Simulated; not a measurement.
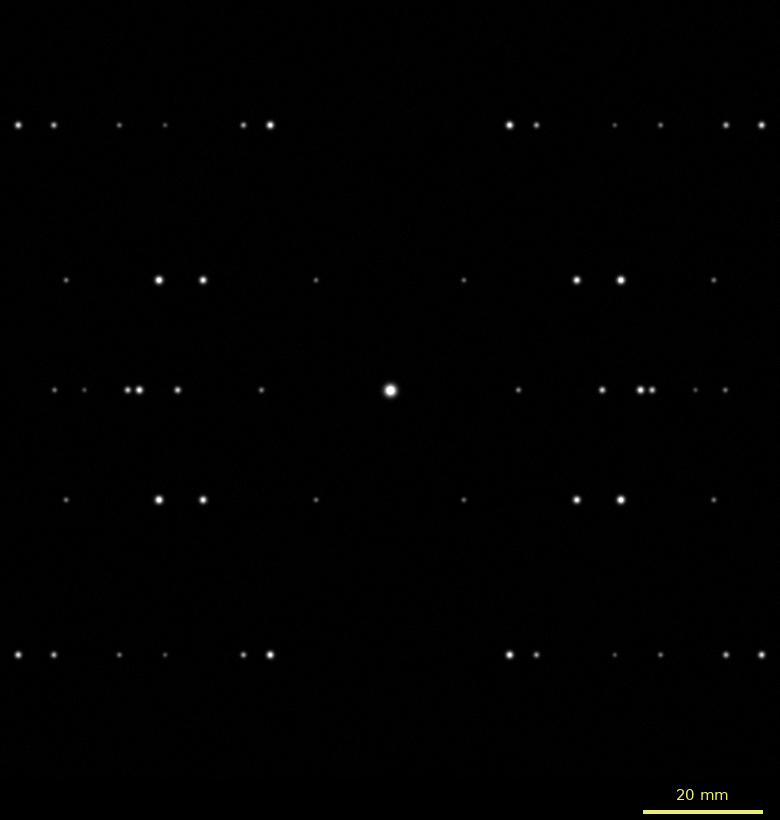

Simulated X-ray rotation photograph: Cu Kα radiation (λ = 1.5418 Å), cylindrical film of radius 57.3 mm unrolled, rotation axis vertical and normal to the beam, kinematic intensities without Lorentz or polarisation factors, the film spanning ±63° about the beam; spots down to d = 1.36 Å.

Question: What lattice repeat along the rotation axis do the layer lines give?

Answer: The first layer line lies 18.5 mm from the equator, so tan ν = 0.324, sin ν = 0.308 and the period is λ/sin ν = 5.01 Å. Further lines follow at 44.8 mm.

The crystal is LuNi2, space group Fd-3m (No. 227), a = 7.083 Å. Structure: the input geometry of an electronic-structure calculation (not necessarily at equilibrium).

Question: About which axis was it rotated?

Answer: About [110] (or an equivalent direction), whose length in the conventional cell is 10.017 Å; the F centring shortens the period to 1/2 of it.

Timing: the run behind this (6 atoms in its input) needed 33 s of wall time on 2 threads (processor not recorded). The program was a development build.
